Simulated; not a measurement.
A series of calculations on BaCd₁₅Te₁₆

Part 1: Relaxation

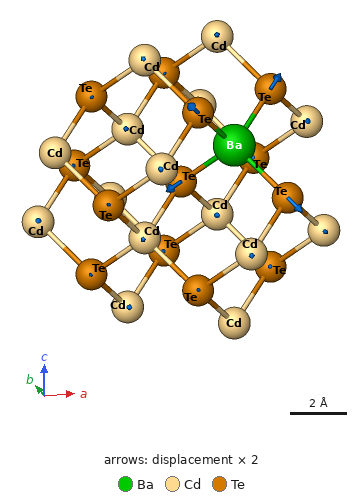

A relaxation of a defect cell of composition BaCd15Te16. The starting structure is drawn; blue arrows show the displacements, magnified 2 times.

Style: ball-and-stick. Shown: the atoms within 5.8 Å of the atom that moves most (axes of the conventional cell (2 times the calculation's cell) (origin shifted)), slightly off an axis. Lengths and directions refer to the drawn axes.

Case: Ba on a Cd site (a), charge +0, atoms relaxed at the host's cell.

Theory: DFT PBE, scalar-relativistic, plane waves, PAW.

Input file:
```yaml
crystal:
  lattice:
    - [-6.6192623098, 6.6192623098, 6.6192623098]
    - [6.6192623098, -6.6192623098, 6.6192623098]
    - [6.6192623098, 6.6192623098, -6.6192623098]
  atoms:
    - { symbol: Ba, position: [0.0, 0.25, 0.75] }
    - { symbol: Cd, position: [0.0, 0.5, 0.5] }
    - { symbol: Cd, position: [0.0, 0.75, 0.25] }
    - { symbol: Cd, position: [0.25, 0.0, 0.75] }
    - { symbol: Cd, position: [0.0, 0.0, 0.0] }
    - { symbol: Cd, position: [0.25, 0.25, 0.5] }
    - { symbol: Cd, position: [0.25, 0.5, 0.25] }
    - { symbol: Cd, position: [0.5, 0.75, 0.75] }
    - { symbol: Cd, position: [0.25, 0.75, 0.0] }
    - { symbol: Cd, position: [0.5, 0.0, 0.5] }
    - { symbol: Cd, position: [0.5, 0.25, 0.25] }
    - { symbol: Cd, position: [0.75, 0.5, 0.75] }
    - { symbol: Cd, position: [0.5, 0.5, 0.0] }
    - { symbol: Cd, position: [0.75, 0.75, 0.5] }
    - { symbol: Cd, position: [0.75, 0.0, 0.25] }
    - { symbol: Cd, position: [0.75, 0.25, 0.0] }
    - { symbol: Te, position: [0.25, 0.5, 0.0] }
    - { symbol: Te, position: [0.25, 0.75, 0.75] }
    - { symbol: Te, position: [0.25, 0.0, 0.5] }
    - { symbol: Te, position: [0.5, 0.25, 0.0] }
    - { symbol: Te, position: [0.25, 0.25, 0.25] }
    - { symbol: Te, position: [0.5, 0.5, 0.75] }
    - { symbol: Te, position: [0.5, 0.75, 0.5] }
    - { symbol: Te, position: [0.75, 0.0, 0.0] }
    - { symbol: Te, position: [0.5, 0.0, 0.25] }
    - { symbol: Te, position: [0.75, 0.25, 0.75] }
    - { symbol: Te, position: [0.75, 0.5, 0.5] }
    - { symbol: Te, position: [0.0, 0.75, 0.0] }
    - { symbol: Te, position: [0.75, 0.75, 0.25] }
    - { symbol: Te, position: [0.0, 0.0, 0.75] }
    - { symbol: Te, position: [0.0, 0.25, 0.5] }
    - { symbol: Te, position: [0.0, 0.5, 0.25] }
  host:
    lattice:
      - [0.0, 3.3096311549, 3.3096311549]
      - [3.3096311549, 0.0, 3.3096311549]
      - [3.3096311549, 3.3096311549, 0.0]
    atoms:
      - { symbol: Cd, position: [0.0, 0.0, 0.0] }
      - { symbol: Te, position: [0.25, 0.25, 0.25] }
basis:
  ecutwfc: 420
  xc_grid: 2
kpoints:
  mp_grid: { grid: [2, 2, 2], shift: [0.5, 0.5, 0.5] }
hamiltonian:
  xc: pbe
scf:
  occupations: { method: gaussian, width: 0.01 }
output:
  forces: true
  stress: false
  eigenvalues: true
  charged_corrections:
    defect_position: [0.0, 0.25, 0.75]
    epsilon: [[12.6022, 0.0, 0.0], [0.0, 12.6022, 0.0], [0.0, 0.0, 12.6022]]
  write_density: true
  write_potential: true
  elf: true
  volumetric_format: npy
relax:
  adjacent_minimum: "off"
  f_tol: 0.025
  max_steps: 45
```

Command:
```bash
dft run input.yaml --threads 4 --pin off --max-ram 10240MiB --backend cpu --events-out ev --progress --plain --runs-dir out
```

**Which element moves most?**

Tellurium: up to 0.41 Å, against 0.10 Å for cadmium.

**What happened in the run?**

After 4 geometry steps the energy has fallen by 2.142 eV per cell of the calculation. Largest force component: 1.7 eV/Å at the start, 0.0061 eV/Å at the end. The largest moves, 0.41 Å, are those of Te17, Te26, Te30 and Te31. Te30 goes along [−1 1 −1]. Largest moves by element: Te 0.41 Å, Cd 0.10 Å. Ba stays in place. The cell doesn't change. Near-neighbour distances that change, for instance: Ba1–Te17 2.866 → 3.280 Å, Cd10–Te26 2.866 → 2.830 Å, Cd11–Te20 2.866 → 2.836 Å, Cd10–Te23 2.866 → 2.859 Å. Bond angles that change, for instance: Te18–Cd4–Te30 109.5° → 101.9°, Ba1–Te30–Cd4 109.5° → 102.8°, Cd4–Te30–Cd5 109.5° → 115.2°. Cost: 95 s on 4 threads of Intel(R) Xeon(R) 6975P-C (Granite Rapids), with other jobs on the host, peak memory 3.8 GiB.

Part 2: Relaxation

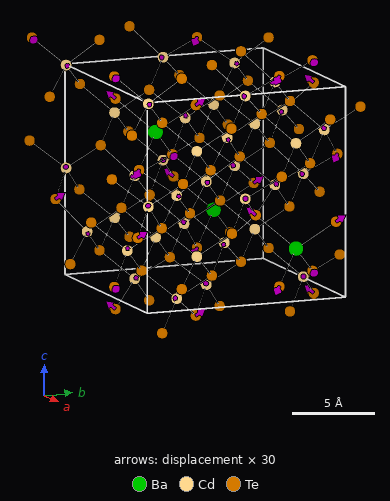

This is a relaxation of a defect cell of composition BaCd15Te16 (cell charge +1). The starting structure is drawn; purple arrows show the displacements, 30 times their true length.

Style: ball-and-stick. Shown: the conventional cell (2 times the calculation's cell), slightly off an axis. Lengths and directions refer to the drawn axes.

Case: Ba on a Cd site (a), charge +1, atoms relaxed at the host's cell.

Level of theory: DFT PBE, scalar-relativistic, plane waves, PAW. Set-up: plane-wave cutoff 420 eV; k-point mesh 2 × 2 × 2; occupations gaussian; smearing width 0.01 eV; mesh shifted by (0.5, 0.5, 0.5); collinear spin; atoms relaxed in a fixed cell; force threshold 0.025 eV/Å; at most 45 steps.

> Which element moves most?

Tellurium: up to 0.029 Å, against 0.012 Å for cadmium.

> Describe the change and its energy.

The largest moves, 0.029 Å, are those of Te atoms. Largest moves by element: Te 0.029 Å, Cd 0.012 Å. Ba stays in place. The lattice vectors keep their values. Near-neighbour distances that change, for instance: Ba–Te 3.280 → 3.309 Å, Cd–Te 2.859 → 2.852 Å, Cd–Te 2.838 → 2.842 Å. After 2 geometry steps the energy has fallen by 8.6 meV per cell of the calculation. Largest force component: 0.055 eV/Å at the start, 0.0047 eV/Å at the end. The run took 110 s on 4 threads of Intel(R) Xeon(R) 6975P-C (Granite Rapids), on a shared host, peak memory 6.8 GiB.

Limits of the set-up: the cell is charged, on a uniform background, and energies carry no finite-size correction.

Part 3: Defect

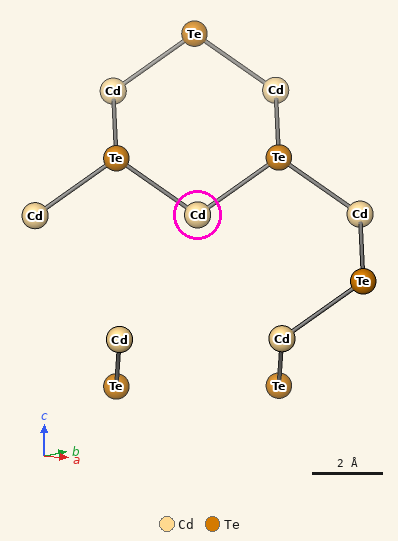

Perfect CdTe. The picture is a ball-and-stick view of the atoms within 6.0 Å of one point, in a slice 4.2 Å thick across the line of sight, seen from a free direction.

Method: DFT PBE, scalar-relativistic, plane waves, PAW. Set-up: plane-wave cutoff 420 eV; k-point mesh 2 × 2 × 2; occupations gaussian; smearing width 0.01 eV; mesh shifted by (0.5, 0.5, 0.5); collinear spin. The cell is small and the k-mesh coarse, so the numbers are rough. A uniform background neutralises the charged cell. The axes drawn are those of the host's conventional cell.

A cadmium atom is replaced by barium at the ringed place, in charge state −1. The supercell has 32 sites, and the atoms are relaxed at the host's cell.

**Predict the relaxed surroundings of the defect.**

In the host the Cd atom has 4 Te at 2.87 Å; the Ba atom ends with 4 Te at 3.27 Å. Of the host's atoms, a tellurium atom moves furthest from its site, by 0.40 Å.

The relaxed defect, seen from the same direction:

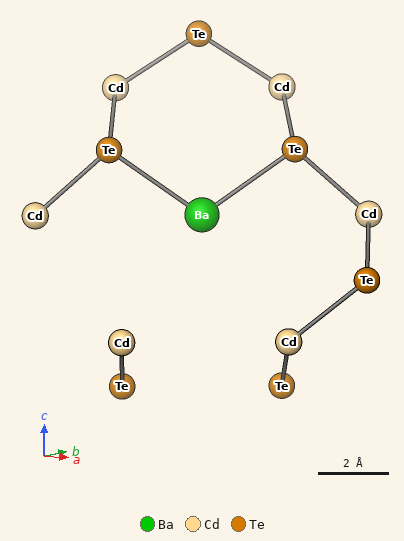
